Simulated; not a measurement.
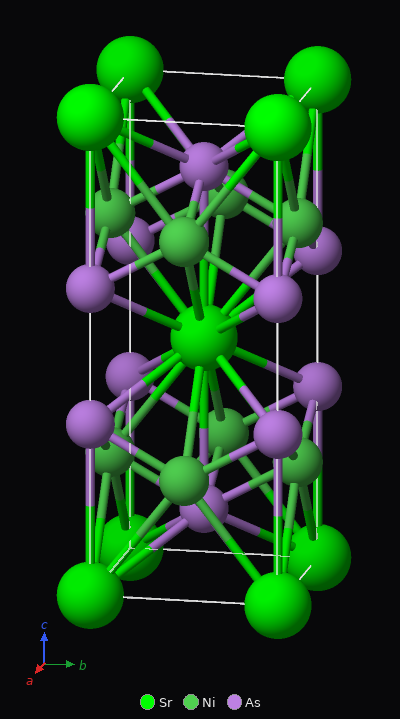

Ball-and-stick drawing of the structure, looking slightly off an axis. The conventional unit cell is drawn as a box. Cell: a = 4.15 Å, b = 4.15 Å, c = 10.69 Å, α = 90.00°, β = 90.00°, γ = 90.00°.

The structure was taken from a structure listed in the Materials Project. Earlier steps of the study may have refined or changed the cell and positions. It was the input of a calculation with the program.

### Describe the crystal.

The formula is SrNi2As2. The space group is I4/mmm (No. 139); the lattice is body-centred tetragonal. The structure is of the kind named ThCr₂Si₂ type. Content of the cell: 2 Sr, 4 Ni, 4 As (Z = 2). Sr is surrounded by ten As and eight Ni (about 3.3 to 3.8 Å to As, 3.4 Å to Ni). Each As atom has five Sr and four Ni (about 3.3 to 3.8 Å to Sr, 2.4 Å to Ni) around it. With all bonds counted the structure is a three-dimensional framework. Leaving out the bonds to Sr, what remains is NiAs layers parallel to (001).

Level of theory and settings: DFT PBE, scalar-relativistic, plane waves, PAW, E_cut = 420 eV, k-points about 0.18 Å⁻¹ apart, Gaussian smearing of 0.1 eV, no spin polarisation (a spin-restricted run, not always the ground state).

### What is the electronic character?

No gap: in this calculation bands cross the Fermi level.

### Predict the Bader charges.

Sr +1.36 e; Ni -0.05 e; As -0.62 e.

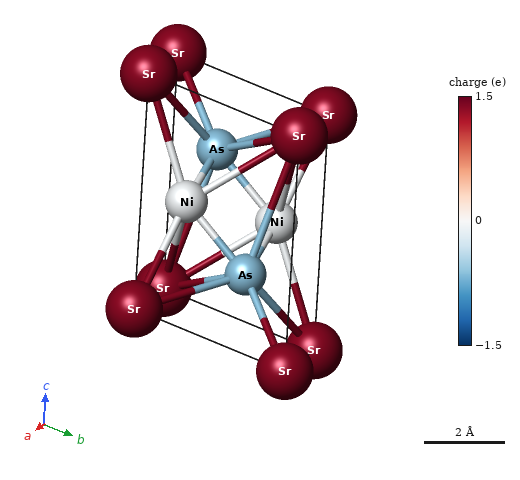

The atoms coloured by those charges. The run's cell of 5 atoms is drawn in a reduced setting, so axes and origin can differ from the first picture.

### Is the structure relaxed at this level of theory?

Yes. All forces vanish to within 0.01 eV/Å. The pressure is 0.0 GPa, close to zero.

Timing: the PBE single point behind this (5 atoms in its input) needed 1.9 min of wall time on 2 threads of Arm Neoverse V1, with a peak memory of 1.4 GiB. Command: `dft run input.yaml --threads 2 --pin off --max-ram 5120MiB --backend cpu --events-out ev --progress --plain --runs-dir out`. The host was shared, so the time is rough. The program was a development build.
